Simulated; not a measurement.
The coordinates of a crystal:

```yaml
crystal:
  lattice:
    - [-5.55469, 3.20700, 6.82768]
    - [0.00000, -6.41400, 6.82768]
    - [5.55469, 3.20700, 6.82768]
  atoms:
    - { symbol: Ru, position: [0.00000, 0.00000, 0.00000] }
    - { symbol: Sn, position: [0.33970, 0.67422, 0.01080] }
    - { symbol: Sn, position: [0.67454, 0.00862, 0.34178] }
    - { symbol: Sn, position: [0.67418, 0.33970, 0.01079] }
    - { symbol: Sn, position: [0.00858, 0.67464, 0.34178] }
    - { symbol: Sn, position: [0.33941, 0.00773, 0.67560] }
    - { symbol: Sn, position: [0.34134, 0.34140, 0.34306] }
    - { symbol: Sn, position: [0.67232, 0.67233, 0.67455] }
    - { symbol: Sn, position: [0.00769, 0.33944, 0.67557] }
    - { symbol: S, position: [0.17316, 0.86913, 0.17512] }
    - { symbol: S, position: [0.52436, 0.52438, 0.19305] }
    - { symbol: S, position: [0.85559, 0.85563, 0.52806] }
    - { symbol: S, position: [0.86906, 0.17316, 0.17509] }
    - { symbol: S, position: [0.19060, 0.52386, 0.52645] }
    - { symbol: S, position: [0.52432, 0.85582, 0.85822] }
    - { symbol: S, position: [0.52382, 0.19064, 0.52642] }
    - { symbol: S, position: [0.85579, 0.52432, 0.85821] }
    - { symbol: S, position: [0.17246, 0.17252, 0.87037] }
    - { symbol: S, position: [0.15802, 0.15805, 0.48856] }
    - { symbol: S, position: [0.49000, 0.82478, 0.49153] }
    - { symbol: S, position: [0.83466, 0.14622, 0.83653] }
    - { symbol: S, position: [0.82477, 0.49006, 0.49149] }
    - { symbol: S, position: [0.14621, 0.83470, 0.83653] }
    - { symbol: S, position: [0.48800, 0.15823, 0.15987] }
    - { symbol: S, position: [0.48971, 0.48976, 0.82729] }
    - { symbol: S, position: [0.83539, 0.83548, 0.14990] }
    - { symbol: S, position: [0.15820, 0.48807, 0.15988] }
```

Question: Before looking at a picture, describe the arrangement of atoms.

Answer: The structure is one of Sn8RuS18. The cell has 27 atoms, namely 8 Sn, 1 Ru, 18 S. Around each Ru lie six S in an octahedral arrangement at 2.35 to 2.46 Å. Sn sits among six S in an octahedral arrangement at 2.59 to 2.63 Å. The contacts within bonding distance build Sn8RuS18 layers parallel to (111).

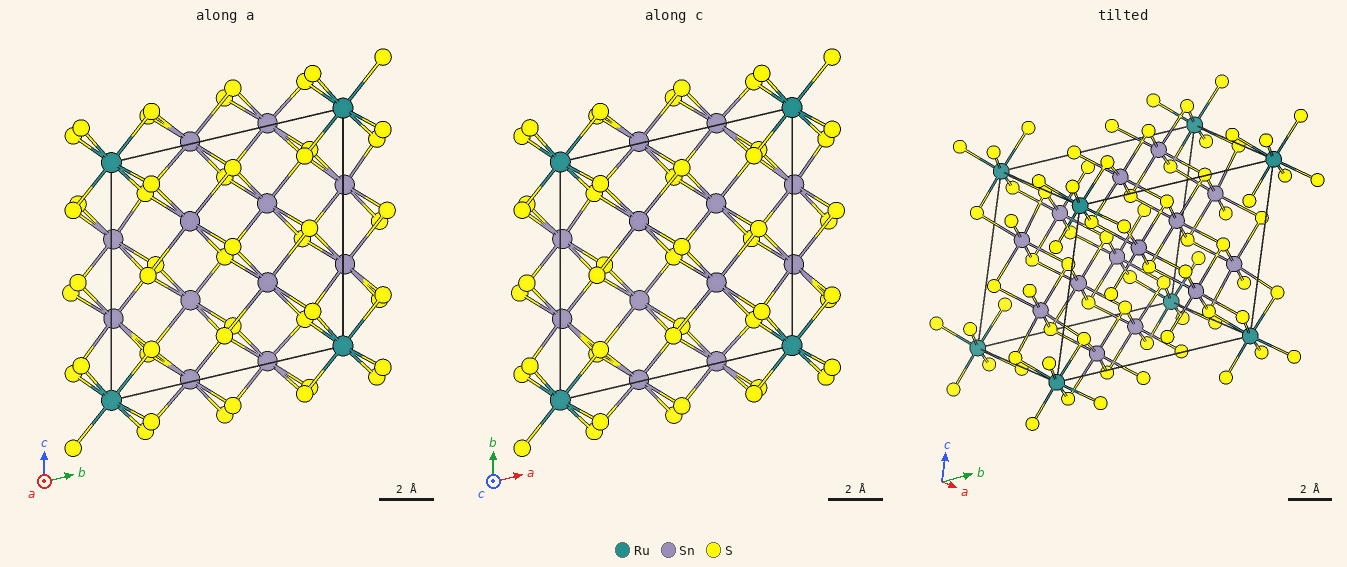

An orthographic ball-and-stick view of the structure, along the a axis, along the c axis and slightly off an axis. Atoms at the boundary of the simulation cell (the box) are drawn once for each face, edge or corner they touch. A few atoms beyond the faces are included. Colours: tin purple, ruthenium teal, sulfur yellow.

The cell started as a structure listed in the Materials Project, repeated into a supercell with a point defect put in. The atoms were relaxed in a fixed cell with DFT PBE, scalar-relativistic, plane waves, PAW.

Run time: the PBE relaxation behind this (27 atoms in its input) took 17 min (wall time) on 4 threads of Intel Xeon at 2.5 GHz (Skylake/Cascade Lake), with a peak memory of 2.5 GiB. The command was `dft run input.yaml --threads 4 --pin off --max-ram 10240MiB --backend cpu --events-out ev --progress --plain --runs-dir out`. The host was shared with other jobs. The program was a development build.
